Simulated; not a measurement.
System: Ta.

The calculation's input:

```
crystal:
  lattice:
    - [-1.65128, 1.65128, -1.65128]
    - [-1.65128, -1.65128, 1.65128]
    - [0.0, 7.155656752, 6.054583248]
  atoms:
    - { symbol: Ta, position: [-0.1458625, 0.1458625, 0.875] }
    - { symbol: Ta, position: [0.4791625, 0.5208375, 0.125] }
    - { symbol: Ta, position: [-0.0625125, 0.0625125, 0.375] }
    - { symbol: Ta, position: [0.3958125, 0.6041875, 0.625] }
basis:
  ecutwfc: 420
kpoints:
  mp_grid: { grid: [17, 17, 5] }
hamiltonian:
  xc: pbe
scf:
  occupations: { method: gaussian, width: 0.15 }
output:
  forces: true
  stress: true
  eigenvalues: true
  write_density: true
  write_potential: true
  elf: true
  volumetric_format: npy
```

Command:

```sh
dft run input.yaml --threads 2 --pin off --max-ram 5120MiB --backend cpu --events-out ev --progress --plain --runs-dir out
```

Below, planes, directions and counts refer to the conventional cell (a = 4.67 Å, b = 3.30 Å, c = 9.37 Å, α = 90.00°, β = 94.76°, γ = 90.00°).

Space group C2/m; not relaxed (largest force 0.7 eV/Å); computed pressure about 4 GPa in this cell.

The calculation used DFT PBE, scalar-relativistic, plane waves, PAW.

> Predict the valence pseudo-density and electron localisation function between the atoms.

Ta–Ta (2.86 Å): ρ at the midpoint is about 0.31 e/Å³; the ELF is about 0.30 at the midpoint (no localised pair shows between them).

> Metal or insulator at this level of theory?

It has no gap at the Fermi level at this level of theory.

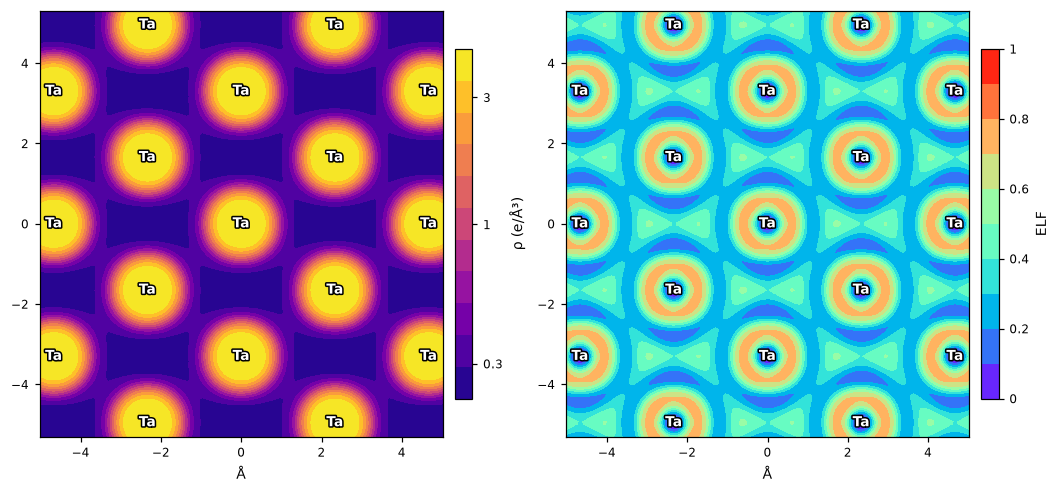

Computed valence pseudo-density and electron localisation function on the (001) plane of the conventional cell, in this order. 

Core electrons are frozen (PAW), and the valence fields are smoothed inside the atomic spheres.

Run time: the PBE single point behind this (4 atoms in its input) needed 24 s of wall time on 2 threads of Intel Xeon Platinum 8259CL (Skylake/Cascade Lake), with a peak memory of 0.82 GiB. The host was shared, and the program was a development build.
